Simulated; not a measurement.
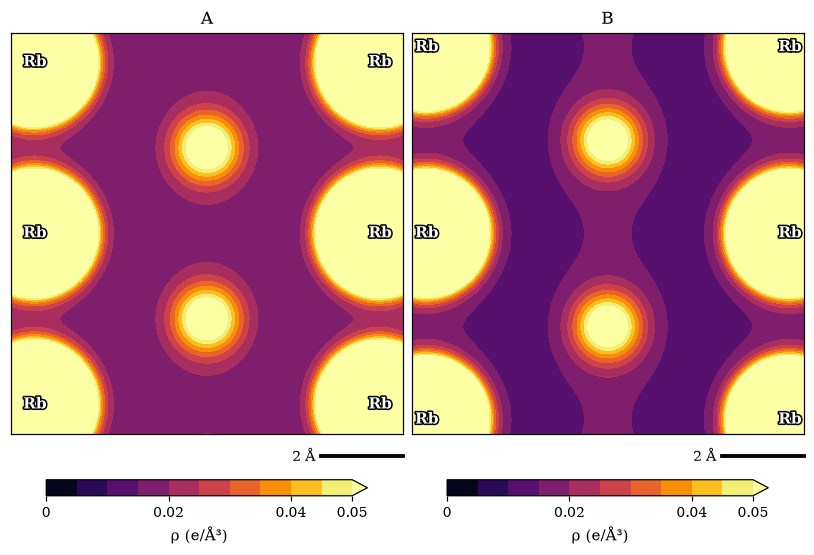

Rb. The valence electron density of two cells that differ in size and shape, on the (11̄0) plane of each (indices in the axes of the calculation cell), at one length scale and on one colour scale: B has 88.5 Å³ an atom and A 77.3.

Computed with an electronic-structure code, DFT PBE+D3(BJ), scalar-relativistic, plane waves, PAW.

Core electrons are frozen (PAW), and the valence fields are smoothed inside the atomic spheres.

The larger cell:

```
Rb
1.0
     2.28846   -4.32975    0.00000
     2.28846    4.32975    0.00000
     0.00000    0.00000    8.92758
Rb
2
Direct
  0.83600 0.16400 0.75000
  0.16400 0.83600 0.25000
```

The smaller cell: a = 4.813 Å, b = 4.813 Å, c = 8.485 Å, α = 90.00°, β = 90.00°, γ = 128.19°.

Question: What changes from the larger cell to the smaller?

Answer: From the larger cell to the smaller, the shortest Rb–Rb contact goes from 4.58 to 4.21 Å, and the density at its midpoint from 0.02 to 0.02 e/Å³; the pressure goes from 0.0 to 0.5 GPa.

Cost: of two timed runs behind this (PBE+D3(BJ) single point; inputs of 2 atoms), the shorter took 15 s of wall time and the longer 16 s, on one thread of Arm Neoverse V2. The hosts were shared, and the program was a development build.
